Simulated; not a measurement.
# Calculations on CsPbF3

## 1. Relaxation

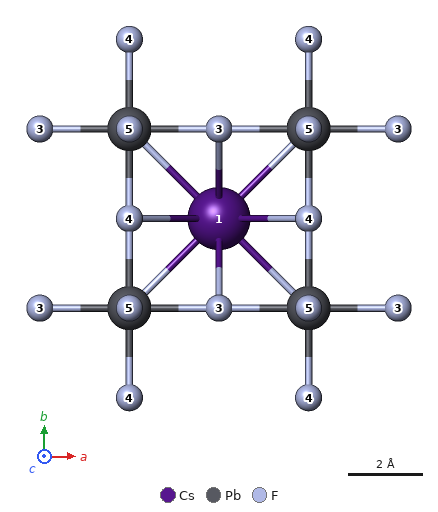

This is the input geometry for a relaxation of crystalline CsPbF3 (set up in Pm-3m). A ball-and-stick model of the cell of the calculation, seen along the c axis.

Case: relaxed at 3 GPa.

Theory: DFT PBE, scalar-relativistic, plane waves, PAW.

Input
```yaml
crystal:
  lattice:
    - [4.8595653998, 0.0, 0.0]
    - [0.0, 4.8595653998, 0.0]
    - [0.0, 0.0, 4.8595653998]
  atoms:
    - { symbol: Cs, position: [0.5, 0.5, 0.5] }
    - { symbol: Pb, position: [0.0, 0.0, 0.0] }
    - { symbol: F, position: [0.5, 0.0, 0.0] }
    - { symbol: F, position: [0.0, 0.5, 0.0] }
    - { symbol: F, position: [0.0, 0.0, 0.5] }
basis:
  ecutwfc: 420
kpoints:
  mp_grid: { grid: [6, 6, 6] }
hamiltonian:
  xc: pbe
scf:
  occupations: { method: gaussian, width: 0.02 }
output:
  forces: true
  stress: true
  eigenvalues: true
relax:
  adjacent_minimum: "off"
  f_tol: 0.008
  max_steps: 50
  cell: { stress_tol: 0.08, p_target: 3.0 }
```

Launched with:
```bash
dft run input.yaml --threads 1 --pin off --max-ram 2560MiB --backend cpu --events-out ev --progress --plain --runs-dir out
```

Where does the relaxation end?

The atoms keep their places relative to the cell (all moves are under 0.005 Å). The drawn cell changes as follows: a = b = c 4.860 → 4.800 Å (−1.2 %); the volume changes by −3.6 %. Among the contacts that change: Cs1–F3 3.436 → 3.394 Å, Pb2–F3 2.430 → 2.400 Å. The space group stays Pm-3m (No. 221). After 3 accepted moves (5 points after the start) the energy has risen by 53.5 meV per cell of the calculation. With the target pressure of 3 GPa, the enthalpy E + pV changes by −24.5 meV per cell of the calculation. All forces vanish by symmetry, so only the cell relaxes. The pressure goes from 1.19 to 2.99 GPa. The SCF was repeated twice at an unchanged geometry on a basis and grid sized afresh for the cell, which shifted the energy by 6.3 meV per cell of the calculation at most. The run took 27 s on 1 thread of Arm Neoverse V1, with other jobs on the host, peak memory 0.4 GiB.

The end point in the same view:

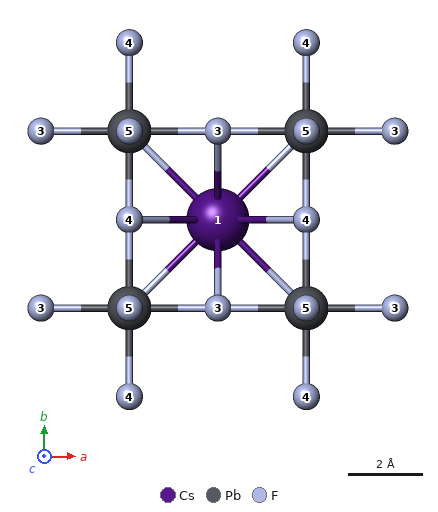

## 2. Relaxation

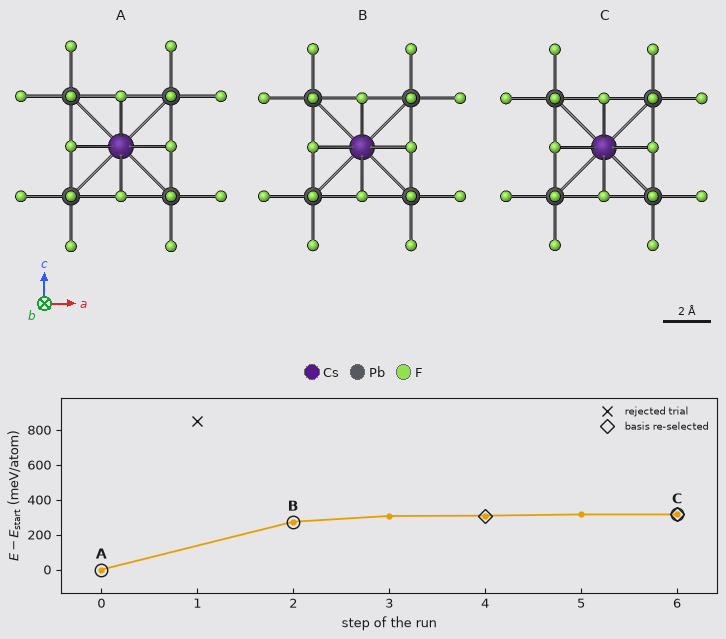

Frames of a relaxation of solid CsPbF3 (set up in Pm-3m), marked on the history of the run. The picture is a ball-and-stick view of the cell of the calculation, seen along the b axis.

Case: relaxed at 60 GPa.

The calculation used an electronic-structure code, DFT PBE, scalar-relativistic, plane waves, PAW. Settings: plane-wave cutoff 420 eV; k-point mesh 6 × 6 × 6; occupations gaussian; smearing width 0.02 eV; target pressure 60 GPa; no spin polarisation; cell and atoms relaxed; force threshold 0.008 eV/Å; at most 50 steps.

### What happens along the run?

No atom moves by more than 0.005 Å relative to the cell. Cell: a = b = c 4.264 → 4.173 Å (−2.1 %). Volume −6.3 %. Among the contacts that change: Cs–F 3.015 → 2.950 Å, F–Pb 2.132 → 2.086 Å. The space group stays Pm-3m (No. 221). After 3 accepted moves (6 points after the start) the energy has risen by 316 meV per atom. With the target pressure of 60 GPa, the enthalpy E + pV changes by −48.3 meV per atom. All forces vanish by symmetry, so only the cell relaxes. Pressure: 44.77 GPa at the start and 60.00 GPa at the end. The line search rejected the trial step at point 1 of the run, counted from 0. The SCF was repeated twice at an unchanged geometry on a basis and grid sized afresh for the cell, which shifted the energy by 1.7 meV per atom at most. Cost: 25 s on 1 thread of Arm Neoverse V1, with other jobs on the host, peak memory 0.37 GiB. Energy changes below include the shifts from bases selected anew. From step 0 to 2: volume −5.6 %, energy +274 meV per atom. From step 2 to 6: volume −0.7 %, energy +42.0 meV per atom.

## 3. A change

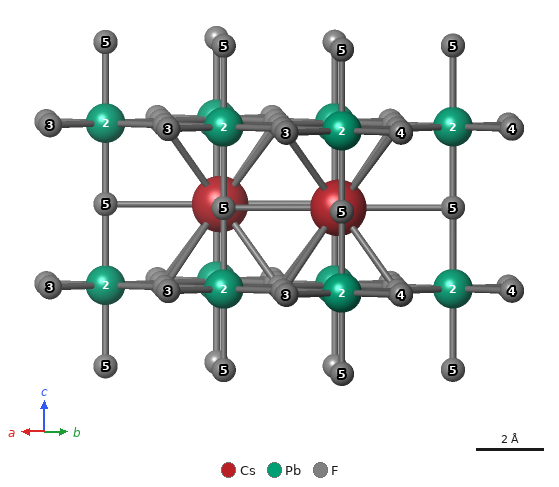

This is a crystal of CsPbF$_{3}$ (set up in Pm-3m). A ball-and-stick model of the cell of the calculation, repeated 1 × 2 × 1 with one cell outlined, seen from a free direction.

Computed with an electronic-structure code, DFT PBE, scalar-relativistic, plane waves, PAW. Set-up: plane-wave cutoff 420 eV; k-point mesh 6 × 6 × 6; occupations gaussian; smearing width 0.02 eV; no spin polarisation.

The variant: Uniaxial strain along c, −2.0 %, is applied. The a and b axes and the atoms are relaxed.

Input
```yaml
crystal:
  lattice:
    - [4.9299152173, 0.0, 0.0]
    - [0.0, 4.9299152173, 0.0]
    - [0.0, 0.0, 4.8072805104]
  atoms:
    - { symbol: Cs, position: [0.5, 0.5, 0.5] }
    - { symbol: Pb, position: [0.0, 0.0, 0.0] }
    - { symbol: F, position: [0.5, 0.0, 0.0] }
    - { symbol: F, position: [0.0, 0.5, 0.0] }
    - { symbol: F, position: [0.0, 0.0, 0.5] }
basis:
  ecutwfc: 420
kpoints:
  mp_grid: { grid: [6, 6, 6] }
hamiltonian:
  xc: pbe
scf:
  occupations: { method: gaussian, width: 0.02 }
output:
  forces: true
  stress: true
  eigenvalues: true
relax:
  adjacent_minimum: "off"
  f_tol: 0.008
  max_steps: 40
  cell: { stress_tol: 0.015, fix: [c, angles] }
```

Command:
```bash
dft run input.yaml --threads 1 --pin off --max-ram 2560MiB --backend cpu --events-out ev --progress --plain --runs-dir out
```

> What does the calculation give for the changed structure?

Cell: a = b 4.905 → 4.926 Å (+0.4 %), c 4.905 → 4.807 Å (−2.0 %). Volume −1.2 %. The atoms keep their places relative to the cell (all moves are under 0.005 Å). Among the bonded contacts that change: F–Pb 2.453 → 2.404 to 2.463 Å, Cs–F 3.469 → 3.441 to 3.483 Å. The space group (tolerance 0.01 Å) goes from Pm-3m (No. 221) to P4/mmm (No. 123). It costs 2.3 meV per atom. The pressure goes from 0.0 to 0.5 GPa. The principal stresses (compression positive) are 1.6 GPa along c and none across it.

The changed structure in the same view:

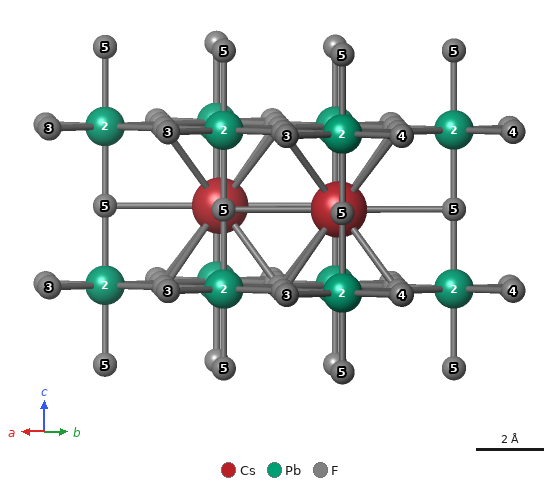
